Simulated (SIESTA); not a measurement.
**Energy of Zn along an even scaling of the cell**

System: Zn (P6₃/mmc, 2 atoms in the cell).
Method: Kohn-Sham DFT of a periodic cell, PBE, PseudoDojo 0.4 standard, converted to PSML, no spin polarisation (SIESTA 5.4.2).

The 7 runs differ only in the geometry, by an even scaling of the cell at fixed fractional positions. The structure derives from an entry of the Crystallography Open Database.

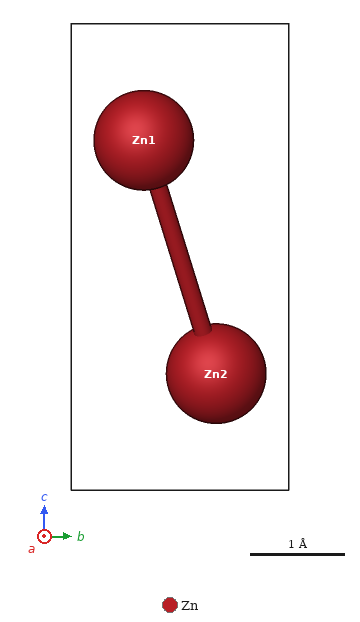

Figure 1. The structure of run 4 (ball-and-stick view of the cell of the calculation, along the a axis; atoms are numbered from 1 in the order of the input). An atom can appear more than once, as a periodic image.

## Input of run 4
```
SystemName                      Zinc
SystemLabel                     Zn
NumberOfSpecies                 1
NumberOfAtoms                   2
%block ChemicalSpeciesLabel
  1  30 Zn
%endblock ChemicalSpeciesLabel

LatticeConstant                 1.0 Ang
%block LatticeVectors
     2.6700000000     0.0000000000     0.0000000000
    -1.3350000000     2.3122878281     0.0000000000
     0.0000000000     0.0000000000     4.9660000000
%endblock LatticeVectors
AtomicCoordinatesFormat         Ang
%block AtomicCoordinatesAndAtomicSpecies
     1.3350000001     0.7707626093     3.7245000000  1
    -0.0000000001     1.5415252188     1.2415000000  1
%endblock AtomicCoordinatesAndAtomicSpecies

%block kgrid.MonkhorstPack
   11   0   0  0.0
    0  11   0  0.0
    0   0   6  0.0
%endblock kgrid.MonkhorstPack
XC.Functional                   GGA
XC.Authors                      PBE
PAO.BasisSize                   DZP
PAO.EnergyShift                 0.003 Ry
Mesh.Cutoff                     800 Ry
OccupationFunction              FD
ElectronicTemperature           0.05 eV
MaxSCFIterations                120
SCF.MustConverge                false
SCF.Mixer.Method                Pulay
SCF.Mixer.Weight                0.25
SCF.Mixer.History               8
SCF.DM.Tolerance                5.0e-05
SCF.H.Tolerance                 1.0e-03 eV
WriteForces                     true
Charge.Mulliken                 end
Charge.Hirshfeld                end
Charge.Voronoi                  end
SaveRho                         true
SaveElectrostaticPotential      true
%block PAO.Basis
  Zn 5
  n=3 0 2
    2.271 0.000
  n=4 0 2
    6.330 0.000
  n=3 1 2
    2.532 0.000
  n=4 1 1
    6.330
  n=3 2 2
    4.164 0.000
%endblock PAO.Basis
```

Command:
```bash
siesta Zn.fdf > Zn.out 2>&1
```

Run 2 has the same physical settings and fractional positions; its lattice vectors (Å) are:
```
   2.633914    0.000000    0.000000
  -1.316957    2.281037    0.000000
   0.000000    0.000000    4.898884
```

## Results, with one run withheld

```csv
run,volume per atom (Å³),"free energy per atom, from the lowest run given (meV)",pressure (GPa)
1,14.410,1.40,2.00
2,14.716,?,?
3,15.023,0.00,−1.94
4,15.330,6.05,−4.10
5,15.636,14.55,−4.69
6,15.943,24.41,−5.85
7,16.249,37.89,−7.98
```

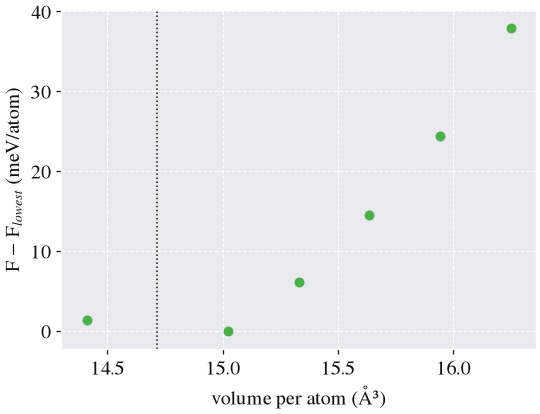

Figure 2. Free energy per atom of the runs given; the dotted line marks run 2.

What should run 2 give?

A cubic polynomial in V^(−2/3) (the Birch–Murnaghan form), fitted to the 6 runs given, misses them by at most 0.60 meV per atom. With x = V^(−2/3) − 0.16147 Å⁻², it reads F = 7.7575 − 3654 x + 3.3475e+05 x² + 5.6812e+06 x³ (meV per atom). At run 2 it gives −1.43 meV per atom, and the run itself gives −1.19. The slope of the fit gives a pressure −dF/dV of 0.20 GPa there, and the run prints 0.58 GPa. The two needn't agree exactly: the fit is approximate, and the printed stress carries an error of its own. The fit has its minimum at 14.742 Å³ per atom, where V d²F/dV² gives 112 GPa. Cell shape and fractional positions are held, so this is the stiffness under even scaling; the relaxed bulk modulus wasn't computed.

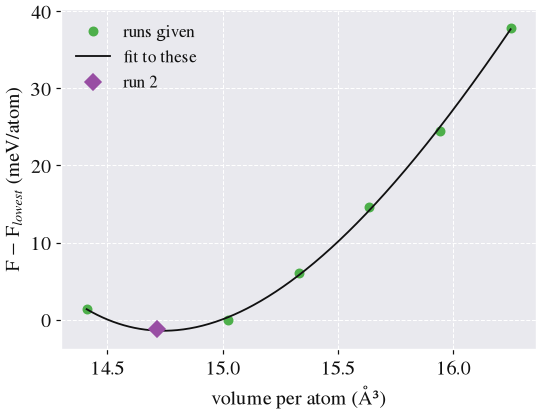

Figure 3. The fit and the withheld run.

## Some lines of the output (run 2)
```
[...]
outcell: Cell volume (Ang**3)        :     29.4328
stepf: Fermi-Dirac step function
siesta: Etot    =    -11366.261787
siesta: FreeEng =    -11366.267950
        iscf     Eharris(eV)        E_KS(eV)     FreeEng(eV)     dDmax    Ef(eV) dHmax(eV)
siesta: E_KS(eV) =           -11375.3274
siesta: E_KS - E_eggbox =    -11375.3274
siesta: Etot    =    -11375.327377
siesta: FreeEng =    -11375.332157
siesta:         Fermi =      -0.343912
siesta: Cell volume =         29.432768 Ang**3
    Orbital volume contribution        =           1.078883 eV
```

Notes: Points of doubt noted for this run: mulliken charges mean little with such far-reaching orbitals; valence orbitals made in semicore potential. With a small basis of atomic orbitals these values can differ much from converged plane-wave results.

Run times: 7 timed runs behind this (PBE single point; inputs of 2 atoms) needed 18 to 22 s of wall time each (median 20 s), on one thread of Arm Neoverse V1. The hosts were shared, so the times are rough.
